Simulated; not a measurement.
System: Cs₃Sb, space group Fm-3m, 4 atoms in the primitive cell, relaxed with r2SCAN; cubic a = 9.215 Å. Starting point: PBE, built-in PAW set, no spin polarisation, no spin-orbit coupling, 4×4×4 k mesh, 420 eV cutoff, fixed occupations. Many-body step: G0W0 with empty bands 583, screening cutoff 120 eV and frequency treatment contour deformation.

In PBE the smallest gap over these k points is 0.75 eV, with direct gaps of 1.15 eV at Γ, 1.19 eV at X and 1.87 eV at W.

Q: What does G0W0 give?

A: Over the k points that were corrected, the smallest gap goes from 0.75 eV in PBE (X to Γ) to 1.45 eV in G0W0 (X to Γ), a change of +0.70 eV (+93 %). Counted from the valence top, the lowest empty level moves by +0.70 eV at Γ, +0.73 eV at X and +0.74 eV at W; over the 8 points that were corrected the shifts run from +0.70 to +0.82 eV: a spread of 0.12 eV on a mean of 0.75 eV, so one scissor shift describes this level only roughly. The quasiparticle weight (renormalisation factor) lies between 0.70 and 0.76 for the top filled and first empty levels.

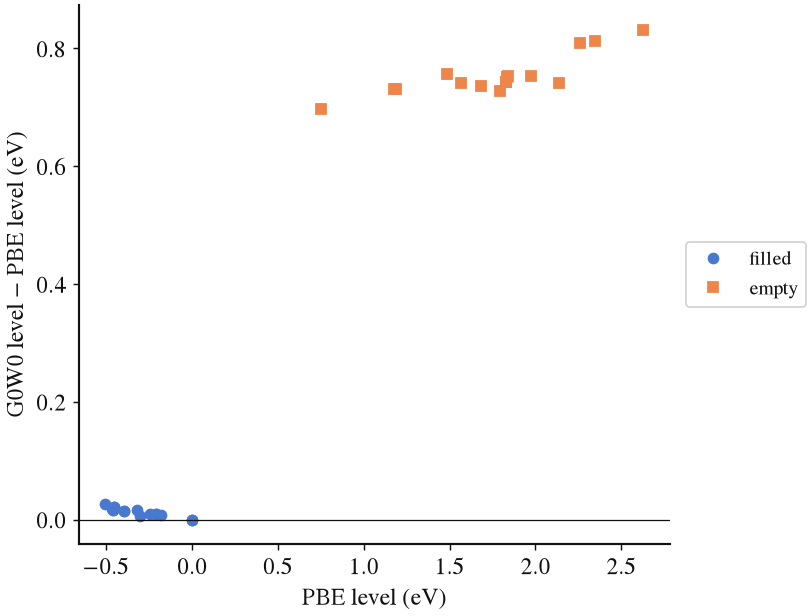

Change of each level from PBE to G0W0 against its PBE energy, both sets counted from their own valence top.

```
k point  PBE direct gap (eV)  G0W0 direct gap (eV)
      Γ                 1.15                  1.83
      X                 1.19                  1.92
      W                 1.87                  2.59
```

The GW screening of so narrow a gap isn't settled on this k mesh. Spin-orbit coupling is left out, which matters for Cs and Sb. The cell comes from a database of computed structures, and whether it is the stable form of this composition wasn't checked. Bands, cutoffs and mesh are finite, so these values aren't at the basis limit.

Timing: the run behind this (4 atoms in its input) took 4.7 min (wall time) on 2 threads of Intel Xeon Platinum 8488C (Sapphire Rapids). Command: `dft run input.yaml --threads 2 --pin off --max-ram 2211MiB --backend cpu --events-out ev --progress --plain --runs-dir out`. The host was shared, and the program was a development build.
